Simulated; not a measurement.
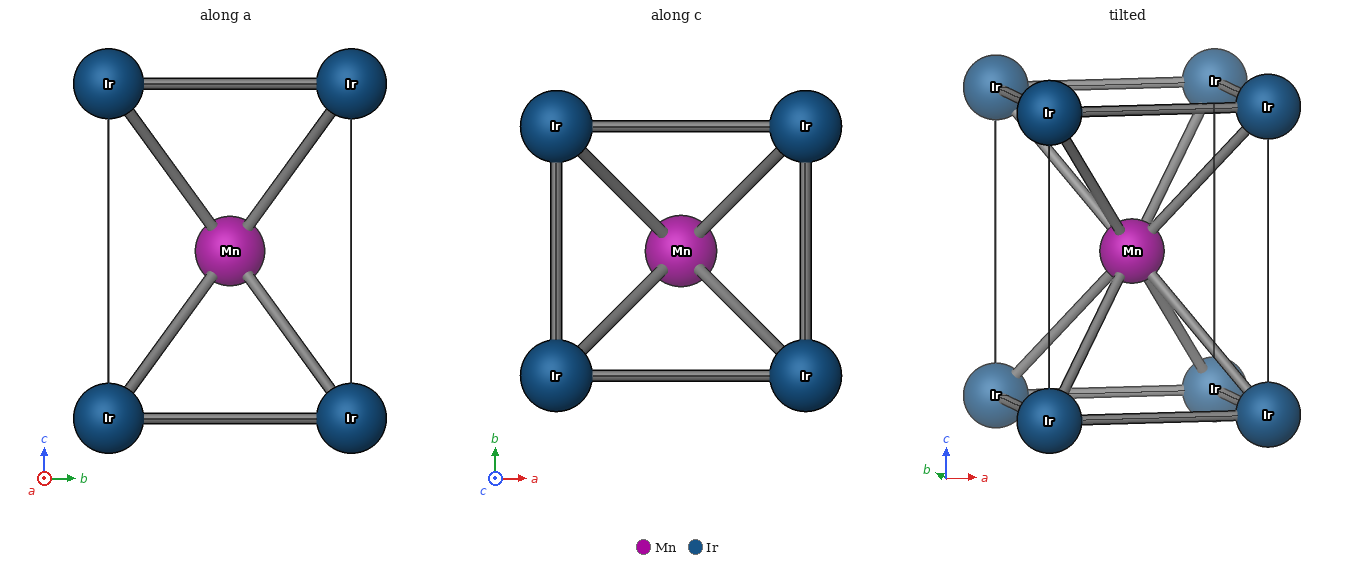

Ball-and-stick model, viewed along the a axis, along the c axis and slightly off an axis. The parallelepiped is the conventional unit cell. Cell: a = 2.624 Å, b = 2.624 Å, c = 3.615 Å, α = 90.00°, β = 90.00°, γ = 90.00°.

What can be read from this drawing?

The formula is MnIr. Space group P4/mmm (No. 123), lattice primitive tetragonal. It adopts the structure known as CuAu (L1₀) type. Counting shared atoms by their share gives 1 Mn, 1 Ir, or 2 atoms. Around each Mn lie eight Ir and four Mn in a cuboctahedral arrangement (about 2.6 Å to Ir, 2.6 Å to Mn). The coordination shell of Ir holds eight Mn and four Ir in a cuboctahedral arrangement (about 2.6 Å to Mn, 2.6 Å to Ir). The bonds build a three-dimensional framework.

Origin of the cell: a structure as deposited in the Crystallography Open Database. Earlier steps of the study may have refined or changed the cell and positions. It went into a calculation with the program.

Timing: the PBEsol elastic-constant run behind this (2 atoms in its input) needed 6.4 min on one thread of AMD EPYC 7R43 (Zen 3), with a peak memory of 1 GiB. The host was shared with other jobs. The program was a development build.
